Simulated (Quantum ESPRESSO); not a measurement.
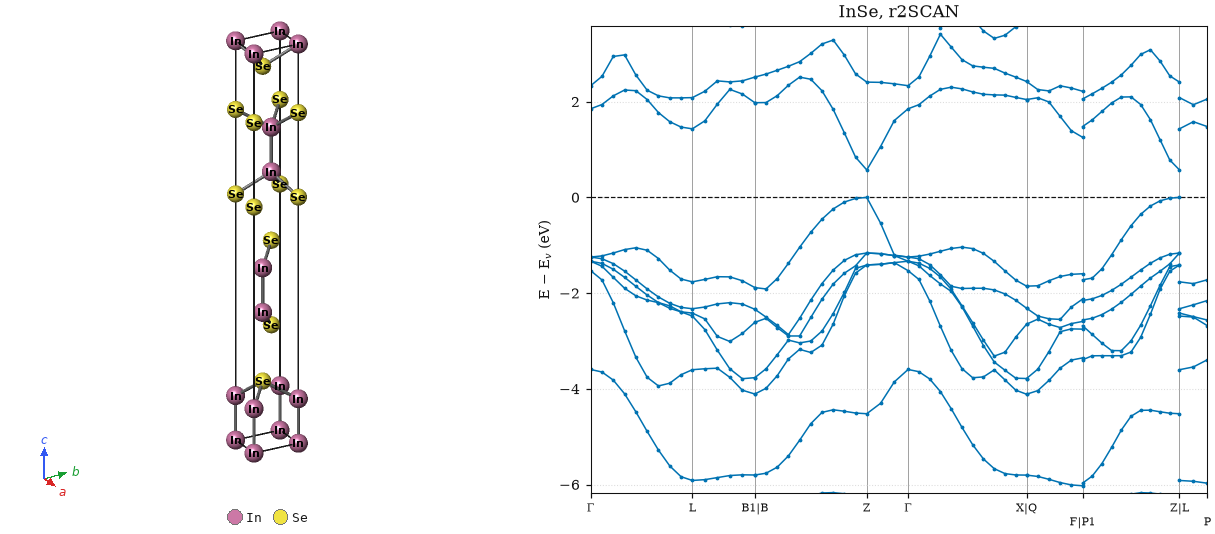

Band structure, beside the structure. Energies are counted from the top of the valence band.

System: InSe, space group R3m, 4 atoms in the primitive cell.

```xyz
4
Lattice="2.0000 1.1547 8.4400 -2.0000 1.1547 8.4400 0.0000 -2.3094 8.4400" Properties=species:S:1:pos:R:3 pbc="T T T"
In    0.0000    0.0000   22.4994
In    0.0000    0.0000    0.0000
Se    0.0000    0.0000    4.3525
Se    0.0000    0.0000    9.7102
```

Computed with Quantum ESPRESSO 7.5: r2SCAN, SG15 PBE 1.2, no spin polarisation, no spin-orbit coupling, 4×4×4 k mesh, 952 eV cutoff.

### Read off the fundamental gap and say whether it is direct.

The bands leave a gap. The gap along this path is 0.57 eV and direct: both edges lie at Z.

### How much do the top valence band and the lowest conduction band disperse along the path?

The top valence band spans 1.9 eV and the lowest conduction band 1.9 eV.

### How many bands meet at the valence-band top?

The top valence level at Z is a single band, not degenerate (spin aside).

The k mesh is coarse (spacing up to 0.46 Å⁻¹), so the values aren't converged. The potentials were made for another functional. Spin-orbit coupling is left out, which matters for In and Se. LDA, GGA and most meta-GGA functionals understate gaps. In reduced coordinates of the cell that was run, L is (0.5, 0, 0), B1 is (0.5, 0.179, −0.179), B is (0.821, 0.5, 0.179), Z is (0.5, 0.5, 0.5), X is (0.34, 0, −0.34), Q is (0.66, 0.34, 0), F is (0.5, 0.5, 0), P1 is (0.66, 0.66, 0.179) and P is (0.821, 0.34, 0.34).

Timing: a run of the r2SCAN band structure behind this (4 atoms in its input) took 20 min of wall time on 4 MPI ranks of Intel Xeon Platinum 8488C (Sapphire Rapids). The host was shared with other jobs, which can slow a run.
